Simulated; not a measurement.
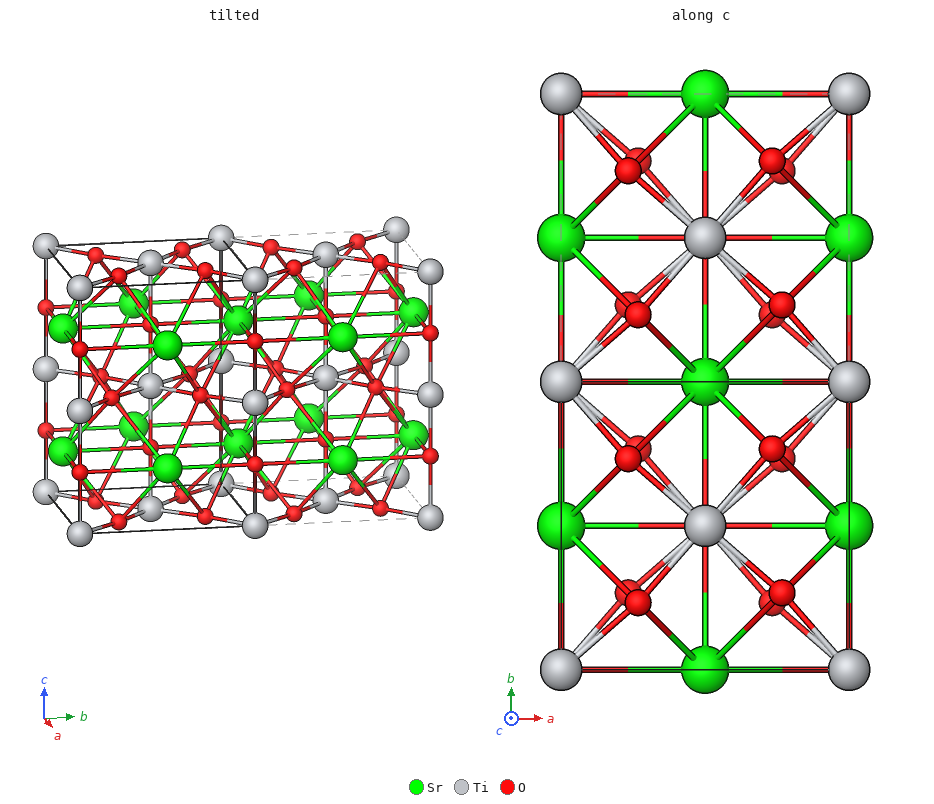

Shown here is a ball-and-stick view of the crystal, taken slightly off an axis and along the c axis. Solid lines give the conventional unit cell, repeated here 1×2×1 times.

SrTiO$_{3}$, space group I4/mcm (No. 140), a = 5.60 Å, b = 5.60 Å, c = 7.95 Å, α = 90.00°, β = 90.00°, γ = 90.00°.

All computed values are from DFT PBEsol, scalar-relativistic, plane waves, PAW. Settings: a basis cut at 420 eV, k-points about 0.20 Å⁻¹ apart, Gaussian smearing of 0.02 eV, no spin polarisation.

Question: Is the electronic structure metallic or gapped?

Answer: A semiconductor at this level, with a gap of 1.80 eV on the k-mesh (the true edges may lie between mesh points, so the gap can be somewhat smaller).

It derives from a structure based on an entry of the Crystallography Open Database. It was relaxed at fixed volume with DFT PBEsol, scalar-relativistic, plane waves, PAW.

At this level of theory the run's own cell isn't at rest (stretched, at -9 GPa), so its distances can differ from those at equilibrium, the more so the softer the solid.

Cost: the PBEsol fixed-volume relaxation behind this (10 atoms in its input) needed 50 s of wall time on 2 threads of Arm Neoverse V1, with a peak memory of 0.6 GiB. The host was shared, so the time is rough. The program was a development build.
